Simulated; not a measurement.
Geometry relaxation, with input and output: C (part 2 of 2)

Continued. System: C (slab, 13 atoms in the cell). Method: DFT PBE, scalar-relativistic, plane waves, PAW, no spin polarisation; cutoff 420 eV, 10×10×1 k-mesh, Gaussian smearing of 0.05 eV. The structure derives from an entry of the Crystallography Open Database. It belongs to a series of runs on one base structure; here: (1 0 0) slab, atoms relaxed.

```
WARN: The output density's exchange-correlation potential varies sharply where the density is thin. Do not read a vacuum level from v_tot or v_xc, or from such a field of the output density. On a cell that repeats whose density bears no net charge and no dipole along the vacuum's axis use v_es (v_loc + v_h of the components); under efield.dipole_correction with no amplitude use v_es + v_field, which holds any external_charges[].barrier, or the levels of the report's work_function block, which leave it out; under a non-zero efield.amplitude the vacuum is tilted and has no level; on a cell that repeats and bears such a dipole with no correction it is tilted too, and efield.dipole_correction with no amplitude gives each side of its ramp a level where efield: is served; in a cell that repeats whose density bears a net charge (total_charge, or a fill off its count) it is curved and has none; of a slab under crystal.periodic whose density bears no net charge use v_es, which has a level on each side, short of where the two are joined; of another it falls or rises all the way out and has none; of a slab beside external_charges read slab_vacuum_level instead, which it has where they leave it neutral. The grid or the basis barely resolves most such structure, and the values can differ between equally converged runs; as a rule a tighter scf.convergence.dr2_threshold does not remove it. Where the density itself ripples (under the LDA too) a higher basis.ecutwfc lessens it. The files hold the spikes' plane waves up to the density's cutoff. Files: v_tot_of_output_density and the like, and their columns of v_z.tsv (output.write_potential); v_xc_of_output_density and the like, and their columns of v_comp_z.tsv (output.write_potential_components). Measured: with its Gaussian average of σ = 0.25 Å subtracted twice, the exchange-correlation potential is over 0.1 eV at 68 of the grid points where the equally averaged density (valence and model cores) is under 1e-3 e/Å³, and 0.408 eV at the most among them, at an averaged density of 5.7e-7 e/Å³. The input density's (outcome.potential() and, of a run that writes arrays, v_tot and v_xc) is over 0.1 eV, so measured, at 147 points of its own thin density, 0.135 eV at the most. See output.write_potential in the manual, Limitations
SCF converged after 4 iterations
Free energy (F): -3253.768865 eV
Harris-Foulkes:  -3253.768865 eV  (|F-HF|=1.34e-8)
Internal energy: -3253.766683 eV  (E = F + TS)
E sigma→0 (E₀):  -3253.767774 eV
Entropy (-TS):   -0.002182 eV (-0.168 meV/atom)
Fermi energy:    2.136905 eV
Dipole field:    D = -0.000000 V/Å  (p = -0.000000 e·Å, saw-weighted, corrected)
Work function:   Φ+ = 7.2649 eV   Φ− = 7.2649 eV
Levels:          The Fermi level and band energies are counted from a zero that moves with the ramp; work functions are not
--- Per-component energies (eV) ---
  E_band       = -350.240864
  E_kinetic    = 1178.020060
  E_local      = -50305.970280  (includes V_loc(G=0)·N_el)
  E_nonlocal   = 347.472767
  E_hartree    = 24645.347148
  E_xc         = -625.915112
  E_vxc        = -776.212497  (∫ρ·V_xc dr)
  E_paw        = -1288.038616  (= ΣΔE_a)
  E_vpaw       = -84.259219  (= ΣTr[D̂ρ^β])
  E_aug_tail   = 0.000107  (compensation charges beyond the density's cutoff)
  E_efield     = 0.000000  (sawtooth field / dipole correction)
  E_vefield    = 0.000000  (∫n·V_field dr)
  E_ewald      = 22795.317243
  E_smearing   = -0.002182  (= −TS)
  E_closure    = 0.000000  (closes the sum)
  Σ components = -3253.768865   (vs F -3253.768865, Δ=0.00e0)
--- Forces (eV/Å), atoms counted from 1 ---
  atom   1  C      0.00000000     0.00000000    -0.00022285
  atom   2  C      0.00000000     0.00000000    -0.00001653
  atom   3  C      0.00000000     0.00000000     0.00012422
  atom   4  C      0.00000000     0.00000000     0.00087940
  atom   5  C      0.00000000     0.00000000    -0.00050824
  atom   6  C      0.00000000     0.00000000    -0.00107230
  atom   7  C      0.00000000     0.00000000     0.00000247
  atom   8  C      0.00000000     0.00000000     0.00107266
  atom   9  C      0.00000000     0.00000000     0.00050569
  atom  10  C      0.00000000     0.00000000    -0.00088012
  atom  11  C      0.00000000     0.00000000    -0.00012383
  atom  12  C      0.00000000     0.00000000     0.00001640
  atom  13  C      0.00000000     0.00000000     0.00022297
  max |Σ_I F_I| component: 6.15e-8 eV/Å
--- Band table (eV; the first three rows and the last of 36) ---
  k-point 0: bands = ["-19.5553", "-18.8678", "-17.8467", "-16.4900", "-14.7945", "-12.7612", "-10.4470", "-8.0226", "-5.6292", "-4.4381", "-4.4381", "-3.8213", "-3.8213", "-3.3374", "-2.9101", "-2.9101", "-1.7312", "-1.7312", "-1.2370", "-0.3568", "-0.3568", "0.5265", "0.9800", "0.9800", "2.1561", "2.3085", "5.5755", "5.5755", "5.9638", "5.9644", "6.5079", "6.5249", "7.0702", "7.1998", "7.8377", "8.4618", "8.4618", "8.8601", "9.1886"]
  k-point 1: bands = ["-19.3717", "-18.6859", "-17.6679", "-16.3169", "-14.6320", "-12.6194", "-10.3444", "-8.0143", "-5.9320", "-5.2205", "-4.5654", "-4.2883", "-4.1603", "-3.6830", "-3.1236", "-2.7913", "-2.6331", "-1.6445", "-1.5531", "-0.8700", "-0.3235", "0.0108", "0.5972", "0.9268", "2.0732", "2.1927", "5.2361", "5.6404", "6.5029", "6.6325", "7.0236", "7.3633", "7.7956", "8.0043", "8.5056", "8.5283", "8.6880", "9.2189", "9.4687"]
  k-point 2: bands = ["-18.8233", "-18.1427", "-17.1354", "-15.8047", "-14.1608", "-12.2465", "-10.1569", "-8.4415", "-7.3996", "-6.5299", "-6.1922", "-5.2365", "-4.3808", "-3.8505", "-3.7151", "-3.2827", "-2.4557", "-2.3773", "-2.0803", "-1.4142", "-0.6387", "-0.2782", "-0.2651", "0.7279", "1.8114", "1.8644", "4.4726", "5.8045", "7.1566", "7.6116", "8.1577", "8.6913", "8.7553", "9.0831", "9.2023", "9.5649", "9.8593", "10.1100", "10.3709"]
  k-point 35: bands = ["-10.9581", "-10.9581", "-10.9495", "-10.9377", "-10.5882", "-10.5882", "-10.5759", "-10.4787", "-10.2624", "-10.2191", "-10.2191", "-9.0528", "-8.9991", "-6.2718", "-6.2718", "-6.2181", "-6.0699", "-5.3795", "-5.3795", "-5.3740", "-5.1046", "-4.8138", "-4.4988", "-4.4988", "0.3930", "0.3930", "1.9363", "1.9631", "7.0474", "7.2848", "7.2848", "7.4283", "8.6772", "9.4710", "9.4710", "9.8262", "10.8391", "12.1575", "12.6077"]
--- Relaxed structure (5 steps of the walk, 5 accepted, 0 SCFs on fresh bases) ---
  F+E_penalty+E_count = -3253.76886538 eV   max|allowed force component| = 1.073e-3 eV/Å
  atoms:
    - { symbol: C, position: [0.0, 0.0, 0.2947616305173206] }
    - { symbol: C, position: [0.49999999999999994, 0.0, 0.32535440654749337] }
    - { symbol: C, position: [0.49999999999999994, 0.49999999999999994, 0.3614138161281116] }
    - { symbol: C, position: [0.0, 0.49999999999999994, 0.39570935134985] }
    - { symbol: C, position: [0.0, 0.0, 0.4305687699473407] }
    - { symbol: C, position: [0.49999999999999994, 0.0, 0.46525700271789683] }
    - { symbol: C, position: [0.49999999999999994, 0.49999999999999994, 0.4999999982419778] }
    - { symbol: C, position: [0.0, 0.49999999999999994, 0.5347429960480861] }
    - { symbol: C, position: [0.0, 0.0, 0.5694312309178856] }
    - { symbol: C, position: [0.49999999999999994, 0.0, 0.6042906493840555] }
    - { symbol: C, position: [0.49999999999999994, 0.49999999999999994, 0.6385861842934853] }
    - { symbol: C, position: [0.0, 0.49999999999999994, 0.6746455940328159] }
    - { symbol: C, position: [0.0, 0.0, 0.7052383698736795] }
```

### Trajectory as extended XYZ (Å, eV, eV/Å), 5 frames, from step=1 to step=5
```
13
Lattice="2.5254 0.0000 0.0000 0.0000 2.5254 0.0000 0.0000 0.0000 25.7144" Properties=species:S:1:pos:R:3:forces:R:3 step=1 energy=-3253.52021
C     0.0000    0.0000    7.5000    0.0000   0.0000   2.2573
C     1.2627    0.0000    8.3929    0.0000   0.0000  -2.3651
C     1.2627    1.2627    9.2857    0.0000   0.0000   0.2375
C     0.0000    1.2627   10.1786    0.0000   0.0000  -0.1414
C     0.0000    0.0000   11.0715    0.0000   0.0000   0.0151
C     1.2627    0.0000   11.9643    0.0000   0.0000  -0.0108
C     1.2627    1.2627   12.8572    0.0000   0.0000   0.0000
C     0.0000    1.2627   13.7501    0.0000   0.0000   0.0108
C     0.0000    0.0000   14.6430    0.0000   0.0000  -0.0151
C     1.2627    0.0000   15.5358    0.0000   0.0000   0.1414
C     1.2627    1.2627   16.4287    0.0000   0.0000  -0.2375
C     0.0000    1.2627   17.3216    0.0000   0.0000   2.3651
C     0.0000    0.0000   18.2144    0.0000   0.0000  -2.2573
13
Lattice="2.5254 0.0000 0.0000 0.0000 2.5254 0.0000 0.0000 0.0000 25.7144" Properties=species:S:1:pos:R:3:forces:R:3 step=2 energy=-3253.71402
C     0.0000    0.0000    7.5548    0.0000   0.0000   0.9450
C     1.2627    0.0000    8.3885    0.0000   0.0000  -1.3040
C     1.2627    1.2627    9.2881    0.0000   0.0000   0.4111
C     0.0000    1.2627   10.1777    0.0000   0.0000  -0.0771
C     0.0000    0.0000   11.0712    0.0000   0.0000   0.0316
C     1.2627    0.0000   11.9641    0.0000   0.0000  -0.0073
C     1.2627    1.2627   12.8572    0.0000   0.0000   0.0000
C     0.0000    1.2627   13.7504    0.0000   0.0000   0.0073
C     0.0000    0.0000   14.6432    0.0000   0.0000  -0.0316
C     1.2627    0.0000   15.5367    0.0000   0.0000   0.0771
C     1.2627    1.2627   16.4263    0.0000   0.0000  -0.4111
C     0.0000    1.2627   17.3259    0.0000   0.0000   1.3040
C     0.0000    0.0000   18.1596    0.0000   0.0000  -0.9450
13
Lattice="2.5254 0.0000 0.0000 0.0000 2.5254 0.0000 0.0000 0.0000 25.7144" Properties=species:S:1:pos:R:3:forces:R:3 step=3 energy=-3253.76846
C     0.0000    0.0000    7.5764    0.0000   0.0000   0.0098
C     1.2627    0.0000    8.3631    0.0000   0.0000   0.0366
C     1.2627    1.2627    9.2913    0.0000   0.0000   0.0576
C     0.0000    1.2627   10.1765    0.0000   0.0000  -0.1113
C     0.0000    0.0000   11.0719    0.0000   0.0000   0.0069
C     1.2627    0.0000   11.9641    0.0000   0.0000  -0.0099
C     1.2627    1.2627   12.8572    0.0000   0.0000   0.0000
C     0.0000    1.2627   13.7503    0.0000   0.0000   0.0099
C     0.0000    0.0000   14.6425    0.0000   0.0000  -0.0069
C     1.2627    0.0000   15.5379    0.0000   0.0000   0.1113
C     1.2627    1.2627   16.4231    0.0000   0.0000  -0.0576
C     0.0000    1.2627   17.3513    0.0000   0.0000  -0.0366
C     0.0000    0.0000   18.1380    0.0000   0.0000  -0.0098
13
Lattice="2.5254 0.0000 0.0000 0.0000 2.5254 0.0000 0.0000 0.0000 25.7144" Properties=species:S:1:pos:R:3:forces:R:3 step=4 energy=-3253.76876
C     0.0000    0.0000    7.5809    0.0000   0.0000  -0.0018
C     1.2627    0.0000    8.3677    0.0000   0.0000  -0.0216
C     1.2627    1.2627    9.2945    0.0000   0.0000  -0.0285
C     0.0000    1.2627   10.1747    0.0000   0.0000   0.0611
C     0.0000    0.0000   11.0717    0.0000   0.0000  -0.0010
C     1.2627    0.0000   11.9638    0.0000   0.0000  -0.0065
C     1.2627    1.2627   12.8572    0.0000   0.0000   0.0000
C     0.0000    1.2627   13.7506    0.0000   0.0000   0.0065
C     0.0000    0.0000   14.6427    0.0000   0.0000   0.0010
C     1.2627    0.0000   15.5398    0.0000   0.0000  -0.0611
C     1.2627    1.2627   16.4200    0.0000   0.0000   0.0285
C     0.0000    1.2627   17.3467    0.0000   0.0000   0.0216
C     0.0000    0.0000   18.1335    0.0000   0.0000   0.0018
13
Lattice="2.5254 0.0000 0.0000 0.0000 2.5254 0.0000 0.0000 0.0000 25.7144" Properties=species:S:1:pos:R:3:forces:R:3 step=5 energy=-3253.76887
C     0.0000    0.0000    7.5796    0.0000   0.0000  -0.0002
C     1.2627    0.0000    8.3663    0.0000   0.0000   0.0000
C     1.2627    1.2627    9.2935    0.0000   0.0000   0.0001
C     0.0000    1.2627   10.1754    0.0000   0.0000   0.0009
C     0.0000    0.0000   11.0718    0.0000   0.0000  -0.0005
C     1.2627    0.0000   11.9638    0.0000   0.0000  -0.0011
C     1.2627    1.2627   12.8572    0.0000   0.0000   0.0000
C     0.0000    1.2627   13.7506    0.0000   0.0000   0.0011
C     0.0000    0.0000   14.6426    0.0000   0.0000   0.0005
C     1.2627    0.0000   15.5390    0.0000   0.0000  -0.0009
C     1.2627    1.2627   16.4209    0.0000   0.0000  -0.0001
C     0.0000    1.2627   17.3481    0.0000   0.0000   0.0000
C     0.0000    0.0000   18.1348    0.0000   0.0000   0.0002
```

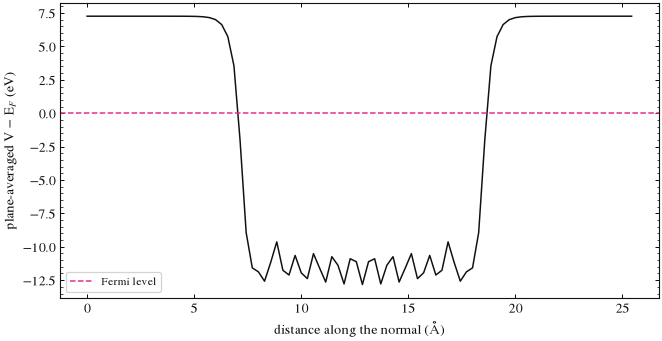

Plane average of the electrostatic potential energy of an electron across the cell, from the Fermi level. The vacuum level lies 7.26 eV above the Fermi level.

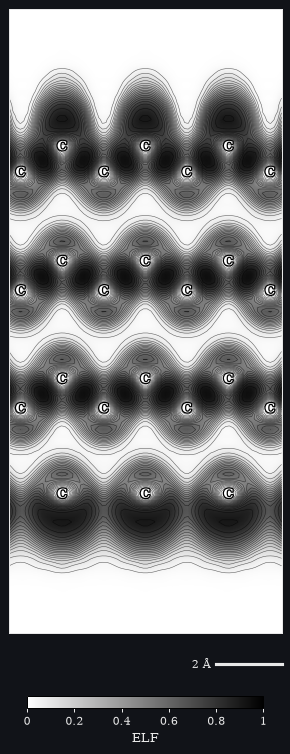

ELF on the (100) plane of the calculation cell, a cut from vacuum to vacuum. The section cuts through C sites. C–C (1.55 Å): the ELF peaks at about 0.95 between the atoms (a covalent bond). The plotted fields are those of the smooth pseudo-waves, so they aren't physical inside the PAW spheres.

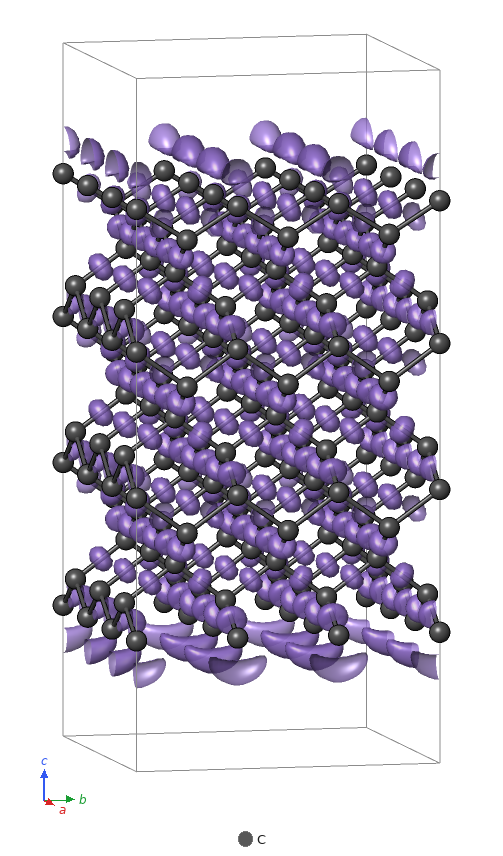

Isosurface of the electron localisation function at 0.85 (purple), seen slightly off an axis. Core shells and regions of very low density are left out. Sticks mark near contacts.

The run was set up as follows.

### Input file
```yaml
crystal:
  lattice:
    - [2.5254142366, 0.0, 0.0]
    - [0.0, 2.5254142366, 0.0]
    - [0.0, 0.0, 25.714425192]
  atoms:
    - { symbol: C, position: [0.0, 0.0, 0.2916650846] }
    - { symbol: C, position: [0.5, 0.0, 0.3263875705] }
    - { symbol: C, position: [0.5, 0.5, 0.3611100564] }
    - { symbol: C, position: [0.0, 0.5, 0.3958325423] }
    - { symbol: C, position: [0.0, 0.0, 0.4305550282] }
    - { symbol: C, position: [0.5, 0.0, 0.4652775141] }
    - { symbol: C, position: [0.5, 0.5, 0.5] }
    - { symbol: C, position: [0.0, 0.5, 0.5347224859] }
    - { symbol: C, position: [0.0, 0.0, 0.5694449718] }
    - { symbol: C, position: [0.5, 0.0, 0.6041674577] }
    - { symbol: C, position: [0.5, 0.5, 0.6388899436] }
    - { symbol: C, position: [0.0, 0.5, 0.6736124295] }
    - { symbol: C, position: [0.0, 0.0, 0.7083349154] }
basis:
  ecutwfc: 420
kpoints:
  mp_grid: { grid: [10, 10, 1] }
hamiltonian:
  xc: pbe
scf:
  occupations: { method: gaussian, width: 0.05 }
output:
  forces: true
  eigenvalues: true
  write_density: true
  write_potential: true
  elf: true
  volumetric_format: npy
relax:
  adjacent_minimum: "off"
  f_tol: 0.02
  max_steps: 60
efield:
  axis: 3
  dipole_correction: true
  ramp_width: 0.04
```

Run as:
```bash
dft run input.yaml --threads 1 --pin off --max-ram 2560MiB --backend cpu --events-out ev --progress --plain --runs-dir out
```

### Results in brief

| quantity | value |
| --- | --- |
| outcome | converged |
| electrons treated | 52 |
| free energy | −3253.7689 eV |
| work function, top face | 7.26 eV |
| work function, bottom face | 7.26 eV |
| Fermi energy | 2.137 eV |
| gap on the k-point mesh | none (metallic) |
| final volume | 164.00 Å³ |
| work function (upper face) | 7.26 eV |
| largest force (length of the vector) at the end | 0.001 eV/Å |
| hardware | 1 thread of Intel Xeon @ 3.00GHz (Skylake/Cascade Lake), 16 GiB of memory available, shared host |
| wall time | 1.9 min |
| peak memory | 0.53 GiB |

The program warns: the exchange-correlation potential is rough where the density is thin.
